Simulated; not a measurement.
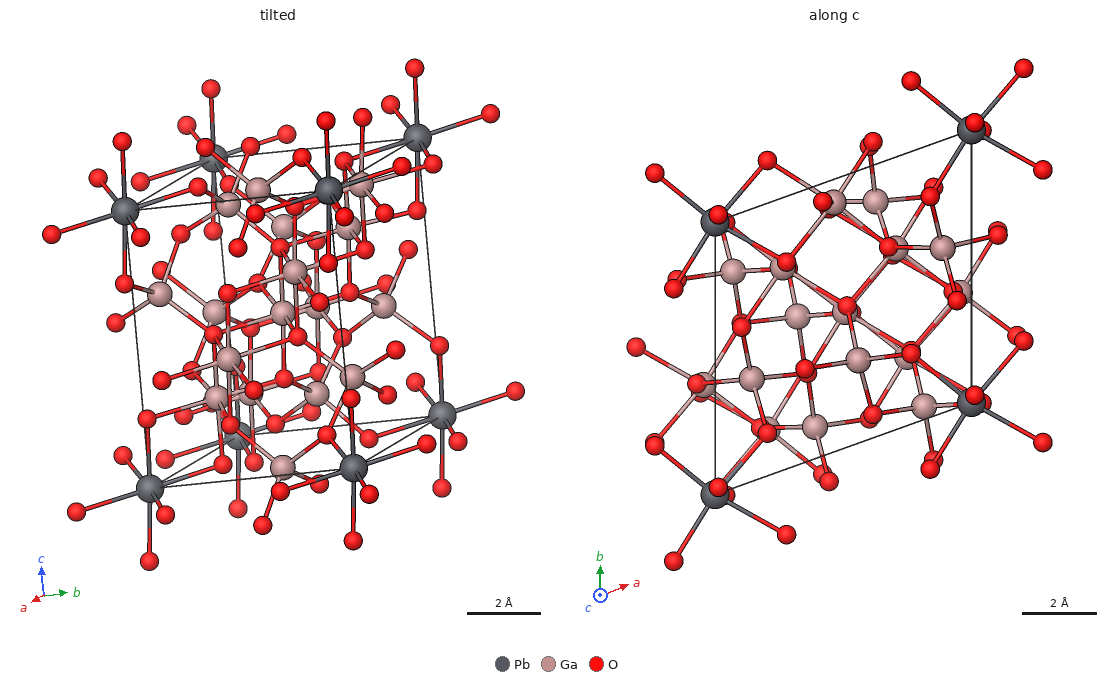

Ball-and-stick drawing of the structure, looking slightly off an axis and along the c axis. Thin lines show the simulation cell, with boundary atoms drawn in all their periodic places. Some atoms of the next cells are drawn as well.

Unit-cell dimensions: a = 7.64 Å, b = 7.76 Å, c = 8.52 Å, α = 72.52°, β = 75.43°, γ = 67.19°.

The composition is Ga15PbO24.

> To which atoms is each Pb bonded?

Each Pb has six O in a distorted octahedral arrangement at about 2.1 to 2.2 Å.

> What extended units do the bonds make?

The bonds build a three-dimensional framework.

Origin of the cell: a structure listed in the Materials Project, repeated into a supercell with a point defect put in. The atoms were relaxed in a fixed cell with DFT PBE, scalar-relativistic, plane waves, PAW.

Timing: the PBE relaxation behind this (40 atoms in its input) needed 78 s of wall time on 8 threads of Arm Neoverse V1, with a peak memory of 2.1 GiB. The host was shared, and the program was a development build.
